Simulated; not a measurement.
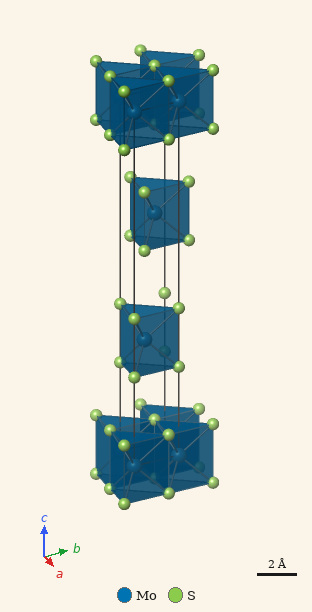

The starting point is crystalline MoS$_{2}$ (set up in R3m). A polyhedral model of the conventional cell (3 times the calculation's cell), seen slightly off an axis. Lengths and directions refer to the drawn axes.

Theory: DFT PBEsol, scalar-relativistic, plane waves, PAW. Set-up: plane-wave cutoff 420 eV; k-point mesh 12 × 12 × 12; occupations gaussian; smearing width 0.02 eV; no spin polarisation.

Now this is done to it. Every sulfur atom is replaced by selenium, which gives MoSe2. Cell and atoms are relaxed again (to zero pressure within 0.1 GPa, forces under 0.01 eV/Å).

Input file:
```yaml
crystal:
  lattice:
    - [1.6568785675, 0.9565992869, 6.6263754121]
    - [-1.6568785675, 0.9565992869, 6.6263754121]
    - [0.0, -1.9131985739, 6.6263754121]
  atoms:
    - { symbol: Mo, position: [0.9997682906, 0.9997682906, 0.9997682906] }
    - { symbol: Se, position: [0.4157504955, 0.4157504955, 0.4157504955] }
    - { symbol: Se, position: [0.2504822139, 0.2504822139, 0.2504822139] }
basis:
  ecutwfc: 420
kpoints:
  mp_grid: { grid: [12, 12, 12] }
hamiltonian:
  xc: pbesol
scf:
  occupations: { method: gaussian, width: 0.02 }
output:
  forces: true
  stress: true
  eigenvalues: true
relax:
  adjacent_minimum: "off"
  f_tol: 0.01
  max_steps: 60
  cell: { stress_tol: 0.1 }
```

Command:
```bash
dft run input.yaml --threads 1 --pin off --max-ram 2560MiB --backend cpu --events-out ev --progress --plain --runs-dir out
```

Q: What is the effect?

A: The volume per atom goes from 17.92 to 20.33 Å³. The gap on the k-mesh: 1.01 eV before, 0.97 eV after. The drawn cell changes as follows: a = b 3.143 → 3.271 Å (+4.1 %), c 18.855 → 19.746 Å (+4.7 %); the volume changes by +13.5 %. The space group stays R3m (No. 160).

Drawn alike, the variant:

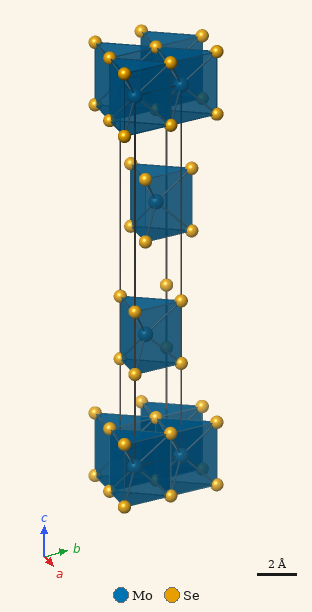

Of two of the runs behind this (PBEsol cell relaxation; inputs of 3 atoms), the shorter took 3.3 min of wall time and the longer 3.8 min, on one thread of Arm Neoverse V2 or Intel Xeon Platinum 8259CL (Skylake/Cascade Lake). The hosts were shared, so the times are rough. The program was a development build.
